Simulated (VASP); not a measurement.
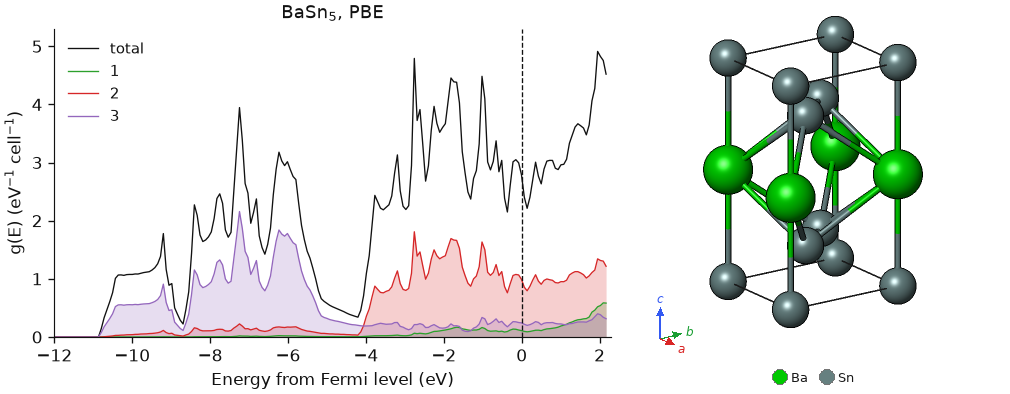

Density of states, beside the structure. Energies are counted from the Fermi level. The partial curves are projected inside the PAW spheres; the rest of the total lies in parts that aren't drawn and between the spheres.

Structure: BaSn₅, space group P6/mmm, 6 atoms in the cell; a = 5.346 Å, c = 7.064 Å (hexagonal axes).

Computed with VASP: PBE, VASP PAW PBE potentials, release 64 (Ba_sv, Sn_d), no spin polarisation, no spin-orbit coupling, 9×9×5 k mesh in the self-consistent step, 520 eV cutoff, Methfessel-Paxton smearing of 0.1 eV.

**Assign each number in the legend. The candidates: Ba d, Sn p, Sn s.**

1 is Ba d; 2 is Sn p; 3 is Sn s.

**Metal or insulator, and how many states lie at the Fermi level?**

It is a metal. The density of states at the Fermi level is about 2.7 per eV and cell (mean within 0.25 eV), or 0.45 per atom.

The density of states was taken on a 14×14×8 mesh with the tetrahedron method. Spin-orbit coupling is left out, which matters for Ba and Sn. The cell was derived from a database entry in an earlier step, so it needn't be the measured one.

Timing: the VASP run behind this (6 atoms in its input) took 2.5 min (wall time) on 4 MPI ranks of AMD EPYC 9R45 (Zen 5). The command was `mpirun -np 4 vasp_std > vasp.out`. The host was shared with other jobs.
